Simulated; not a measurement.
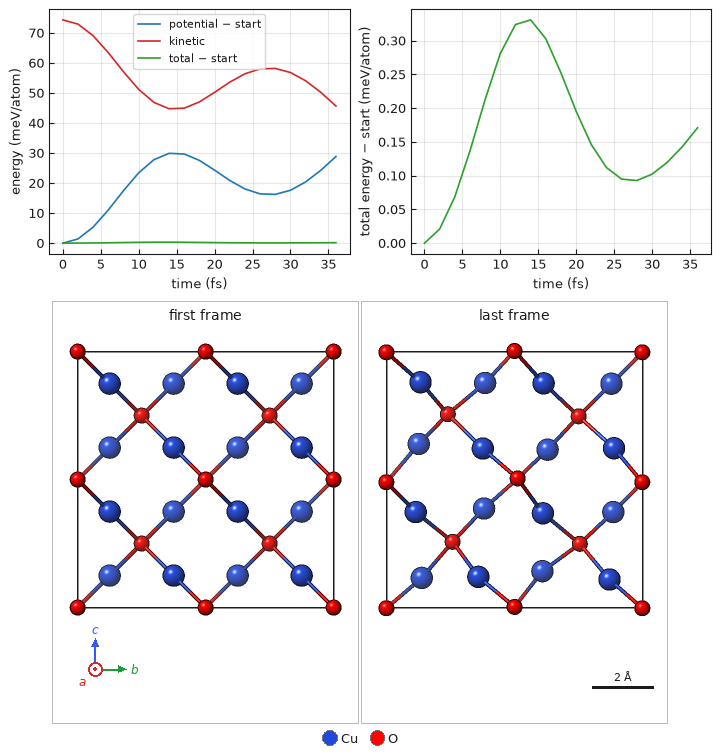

First-principles dynamics of a 24-atom cell of Cu₂O (built on the measured structure type), of which 36 fs are on record. Style: ball-and-stick. Shown: the simulation cell, along the a axis. Bonds to atoms that aren't drawn are left out.

Level of theory: DFT, r2SCAN, plane waves, PAW. Run with plane-wave cutoff 500 eV; k-point mesh 4 × 2 × 2; Fermi-Dirac smearing 0.052 eV; constant energy (NVE); velocities drawn for 600 K; time step 2 fs.

Is this trajectory numerically sound?

Answer. The total energy stays between 0 and 0.33 meV per atom of its start. A straight-line fit has a slope that amounts to +0.0066 meV per atom over 36 fs (under 0.1 % of the mean kinetic energy), and the ripple about it is 1.1 % of the kinetic energy's fluctuation. With a drift under 2 % and a ripple under 7 %, the integration is accurate. The run was cut off by its time limit after 18 steps. Over the second half the temperature averages 428 K (spread ±35 K). The first frame carries almost no forces, so kinetic energy first flows into potential energy: the temperature drops from 600 to 361 K within 14 fs, and without a thermostat its mean stays below the start. The potential energy in the second half lies on average 21.5 meV per atom above the first frame.

The run took 7.6 min on 4 threads of Intel(R) Xeon(R) Platinum 8259CL CPU @ 2.50GHz (Skylake/Cascade Lake), on a shared host, peak memory 2.8 GiB.
